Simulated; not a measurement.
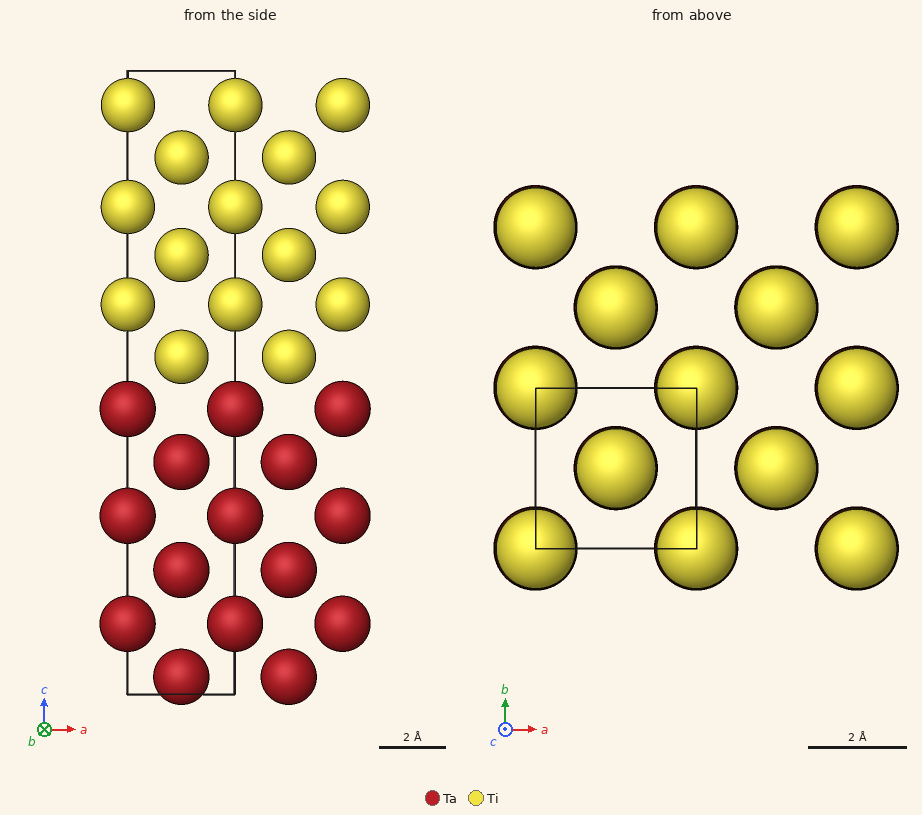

A spheres-only picture of a periodic stack of two materials, seen from the side and from above; the box is the simulation cell in a reduced setting, and 2×2 cells are drawn in the plane (a layer on the cell's face shows at both ends).

> Describe the two parts of the stack.

Ta (1 0 0) (Im-3m, 6 atoms) and Ti (1 0 0) (Im-3m, 6 atoms).

> Give the in-plane cell and the period of the stack.

The in-plane vectors are 3.28 and 3.28 Å long, those of Ta, to which Ti is strained; the stack repeats after 19.0 Å.

The atoms and the stacking vector were relaxed with DFT PBEsol, scalar-relativistic, plane waves, PAW, the in-plane cell held. The two parents, named as they started, are listed structures, not always the stable forms, and thin layers can change their stacking on relaxation.

A run of the PBEsol cell relaxation behind this (12 atoms in its input) needed 2.4 min of wall time on 2 threads of Intel Xeon 6975P-C (Granite Rapids), with a peak memory of 1.3 GiB. The host was shared, and the program was a development build.
